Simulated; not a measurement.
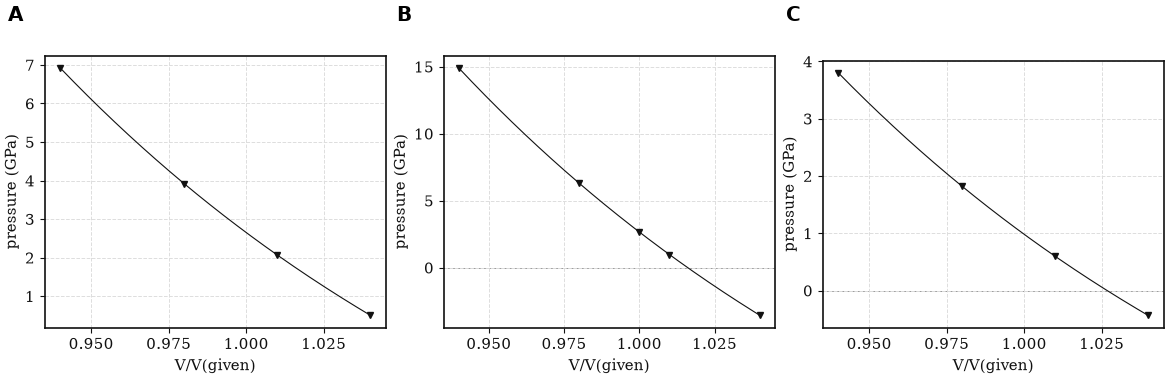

Each panel shows the pressure against V/V(given) for one of these solids: BaTiO₃, P4mm (No. 99), 12.9 Å³/atom; CdTe, P6_3mc (No. 186), 35.3 Å³/atom; Sn, I4_1/amd (No. 141), 27.0 Å³/atom.

How it was computed, with an electronic-structure code: periodic Kohn-Sham DFT of a crystal at fixed atoms, scaled to the stated factor times the given cell; pressure positive in compression. Level: PBE.

> Match the panels to the solids.

A is Sn (pressure from 0.504 GPa to 6.922 GPa); B is BaTiO₃ (pressure from −3.6 GPa to 14.9 GPa); C is CdTe (pressure from −0.435 GPa to 3.802 GPa).

For BaTiO₃, limits of the calculation: field gradient without spin-orbit coupling on heavy atoms; no spin-orbit coupling on heavy atoms; the atomic fractions, and in a volume scan the shape, are frozen while scaling, which makes layered, chain and framework solids too stiff.

For CdTe, limits of the calculation: field gradient without spin-orbit coupling on heavy atoms; no spin-orbit coupling on heavy atoms; the atomic fractions, and in a volume scan the shape, are frozen while scaling, which makes layered, chain and framework solids too stiff.

For Sn, limits of the calculation: field gradient without spin-orbit coupling on heavy atoms; no gap: field gradients move with the k mesh; the volumes run don't bracket the minimum of the energy, so any equilibrium value is extrapolated; the atomic fractions, and in a volume scan the shape, are frozen while scaling, which makes layered, chain and framework solids too stiff.

Timing: 13 timed runs behind this (inputs of 2 to 5 atoms) took 5.3 to 59 s of wall time each (median 25 s), on 1 to 2 threads of various Arm Neoverse processors. Launch command of the longest: `dft run input.yaml --threads 1 --pin off --max-ram 3072MiB --backend cpu --events-out ev --progress --plain --runs-dir out`. The hosts were shared with other jobs. The program was a development build.
